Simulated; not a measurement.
Take the following structure.

```yaml
crystal:
  lattice:
    - [3.21198, 0.00000, 0.00000]
    - [0.00000, 4.77007, 0.00000]
    - [0.00000, 0.00000, 28.00122]
  atoms:
    - { symbol: O, position: [0.50000, 0.19365, 0.32719] }
    - { symbol: Sn, position: [0.00000, 0.00000, 0.36019] }
    - { symbol: O, position: [0.50000, 0.80635, 0.39319] }
    - { symbol: O, position: [0.00000, 0.30635, 0.41234] }
    - { symbol: Sn, position: [0.50000, 0.50000, 0.44534] }
    - { symbol: O, position: [0.00000, 0.69365, 0.47834] }
    - { symbol: O, position: [0.50000, 0.19380, 0.49767] }
    - { symbol: Sn, position: [0.00000, 0.00022, 0.53059] }
    - { symbol: O, position: [0.50000, 0.79941, 0.56290] }
    - { symbol: O, position: [0.00000, 0.28970, 0.58462] }
    - { symbol: Sn, position: [0.50000, 0.50899, 0.61643] }
    - { symbol: O, position: [0.00000, 0.67620, 0.65194] }
    - { symbol: H, position: [0.50000, 0.29232, 0.67281] }
```

What would you see if this were drawn?

Formula: Sn4HO8. In the cell are 4 Sn, 1 H, 8 O, which makes 1 formula unit. H is linked to one Sn at 1.89 Å. Numbers of contacts at bonding distance: Sn 5 to 6 (mean 5.8) and O 2 to 3 (mean 2.8). The contacts within bonding distance build Sn4HO8 layers parallel to (001).

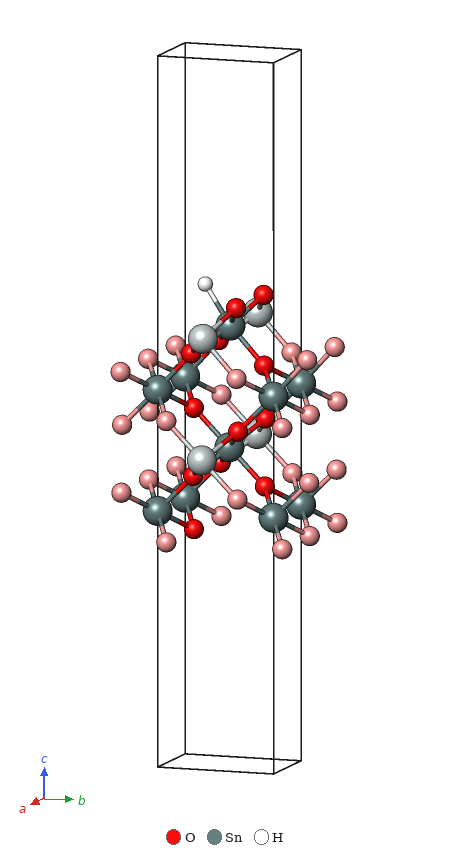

Ball-and-stick drawing of the structure, looking slightly off an axis. The frame is the simulation cell; atoms at its boundary are shown with their periodic copies. Periodic images bonded to atoms of the box are shown as well, in fainter colours. Colours: tin teal, hydrogen white, oxygen red.

It goes back to a structure based on an entry of the Materials Project, from which, or from its relaxed cell, a slab was cut and an adsorbate added. The atoms were relaxed in a fixed cell with the program, DFT PBEsol, scalar-relativistic, plane waves, PAW, but for six held in place.

Some atoms or directions were held in place while the rest relaxed, and force components of up to 2.3 eV/Å remain.

The PBEsol relaxation behind this (13 atoms in its input) took 31 min of wall time on 2 threads of Intel Xeon at 2.5 GHz (Skylake/Cascade Lake), with a peak memory of 1.2 GiB. Launch command: `dft run input.yaml --threads 2 --pin off --max-ram 5120MiB --backend cpu --events-out ev --progress --plain --runs-dir out`. The host was shared, and the program was a development build.
